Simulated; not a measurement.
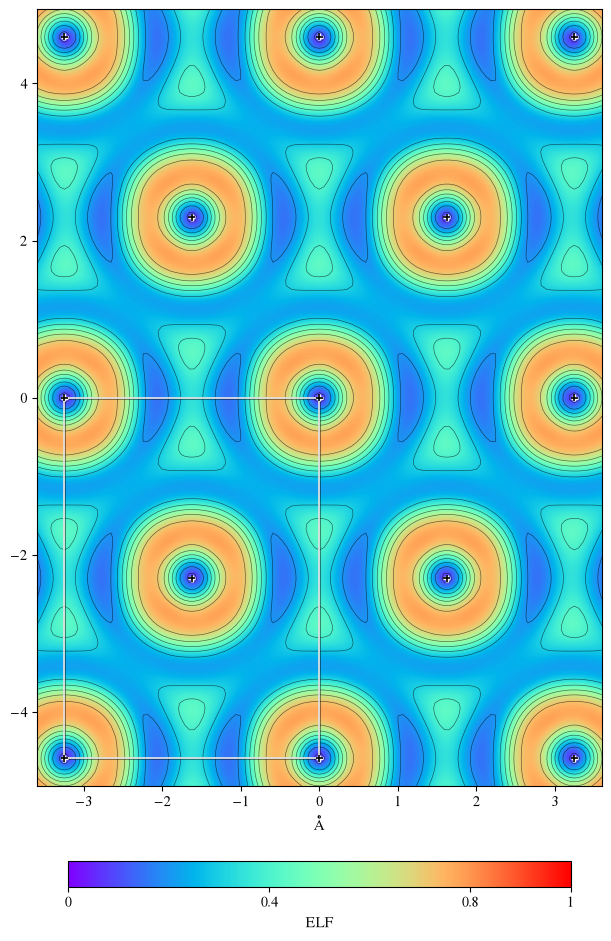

The ELF on a plane through atoms (crosses mark nuclei in the plane).

Level of theory: DFT LDA, scalar-relativistic, plane waves, PAW.

Candidates:
A. TePt, a = 3.94 Å, b = 3.94 Å, c = 19.68 Å, α = 90.00°, β = 90.00°, γ = 120.00°. Space group R-3m.
B. Pd (slab), a = 2.71 Å, b = 2.71 Å, c = 22.76 Å, α = 90.00°, β = 90.00°, γ = 90.00°. 
C. Nb, a = 3.25 Å, b = 3.25 Å, c = 3.25 Å, α = 90.00°, β = 90.00°, γ = 90.00°. Space group Im-3m; computed without spin polarisation.

**Which system is this?**

Candidate C: Nb on the (110) plane of the conventional cell, which holds Nb. Nb–Nb (2.81 Å): the ELF is about 0.25 at the midpoint; no localised pair shows between them.

Timing: 3 timed runs behind this took 17 s to 1.7 min of wall time each, on 1 to 2 threads of various Arm Neoverse and Intel Xeon processors. The hosts were shared, so the times are rough. The program was a development build.
